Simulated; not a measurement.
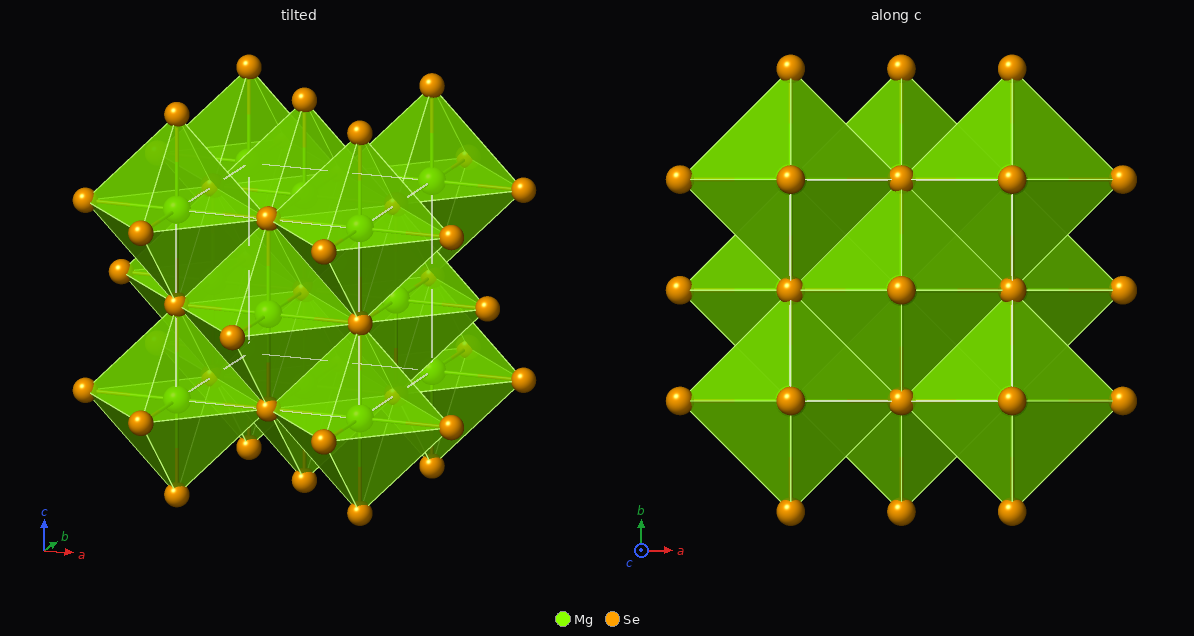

View slightly off an axis and along the c axis, drawn as a polyhedral model. The lines enclose the conventional unit cell; boundary atoms appear with their images. A few atoms beyond the faces are included.

The solid is MgSe. The atoms follow space group Fm-3m (No. 225); the Bravais lattice is face-centred cubic. The structure is of the kind named rock salt (NaCl type). Cell content 4 Mg, 4 Se; Z = 4. The polyhedra are MgSe6 octahedra; they share corners and edges. Each Mg is bonded to six Se in an octahedral arrangement. Se is coordinated by six Mg in an octahedral arrangement. The bonds build a three-dimensional framework.

The model was built from a structure as deposited in the Crystallography Open Database. The cell was then strained or its atoms displaced on purpose. It was run through an electronic-structure code as a DFT input.

At this level of theory the run's own cell isn't at rest (compressed, at 7 GPa), so its distances can differ from those at equilibrium, the more so the softer the solid.

Time and hardware: the r2SCAN single point behind this (2 atoms in its input) took 3.1 s of wall time on one thread of Arm Neoverse V2, with a peak memory of 0.4 GiB. The host was shared with other jobs. The program was a development build.
